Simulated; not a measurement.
The coordinates of a crystal:

```
Co
1.0
     3.58340    0.00000    0.00000
     0.00000    3.58340    0.00000
     0.00000    0.00000    3.58340
Co
4
Direct
  0.00000 0.00000 0.00000
  0.00000 0.50000 0.50000
  0.50000 0.00000 0.50000
  0.50000 0.50000 0.00000
```

Q: Work out the structure from the coordinates.

A: The element is cobalt. Its lattice is face-centred cubic, its space group Fm-3m (No. 225). The prototype is face-centred cubic (Cu type). The cell holds four atoms. Co sits among twelve Co in a cuboctahedral arrangement at 2.53 Å. The bonds build a three-dimensional framework.

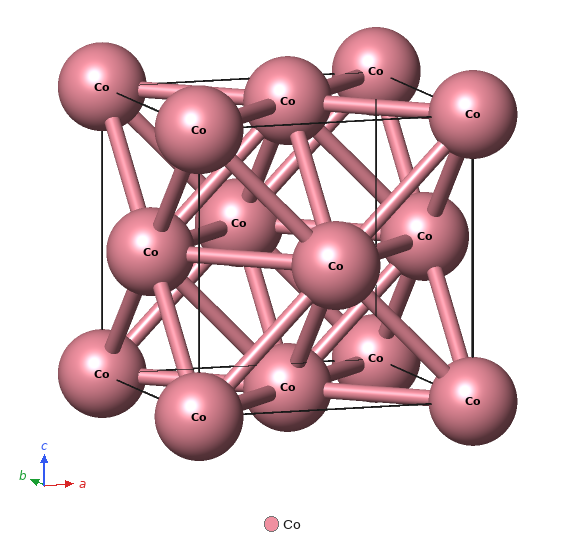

An orthographic ball-and-stick view of the structure, slightly off an axis. The conventional unit cell is drawn as a box. Colours: cobalt pink.

Origin of the cell: a measured structure from the Crystallography Open Database. Earlier steps of the study may have refined or changed the cell and positions. An electronic-structure calculation with the program was run on it.

At this level of theory the cell isn't at rest (stretched, at -9 GPa), so its distances can differ from those at equilibrium, the more so the softer the solid.

Run time: the run behind this (2 atoms in its input) needed 60 s of wall time on 2 threads of Arm Neoverse V1, with a peak memory of 0.61 GiB. Command: `dft run input.yaml --threads 2 --pin off --max-ram 5120MiB --backend cpu --events-out ev --progress --plain --runs-dir out`. The host was shared, so the time is rough. The program was a development build.
